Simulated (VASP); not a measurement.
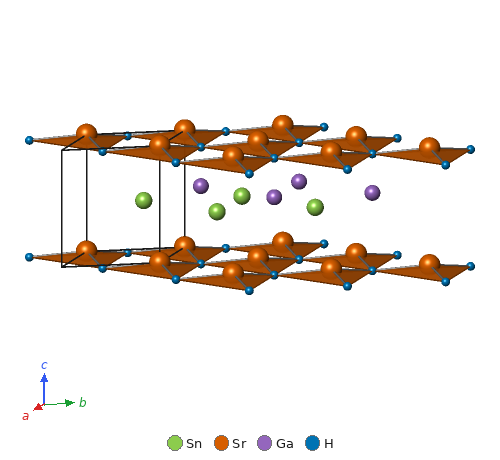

Polyhedra are drawn about Sr (bonds: H–Sr below 2.9 Å); other atoms are plain spheres.

System SrGaSnH (space group P3m1, No. 156); source of the atomic positions: coordinates from a relaxation with VASP Kohn-Sham DFT of a periodic cell, r2SCAN, VASP PAW PBE potentials, recommended in VASP.

Q: What figure surrounds each Sr atom, and what does it share with the other drawn polyhedra?

A: Sr: SrH3 triangle, sharing corners with six neighbours.

Q: How do these polyhedra hang together as a whole?

A: They form layers of corner-sharing triangles parallel to (001). Their corner atoms also have Ga as close neighbours (those links are not drawn).

Q: How far apart are the centres of linked polyhedra?

A: Centre to centre across a shared corner: 4.45 Å.

The r2SCAN cell relaxation behind this (4 atoms in its input) took 18 min of wall time on one MPI rank of Intel Xeon Platinum 8488C (Sapphire Rapids). Launch command: `mpirun -np 1 vasp_std > vasp.out`. The host was shared, so the time is rough.
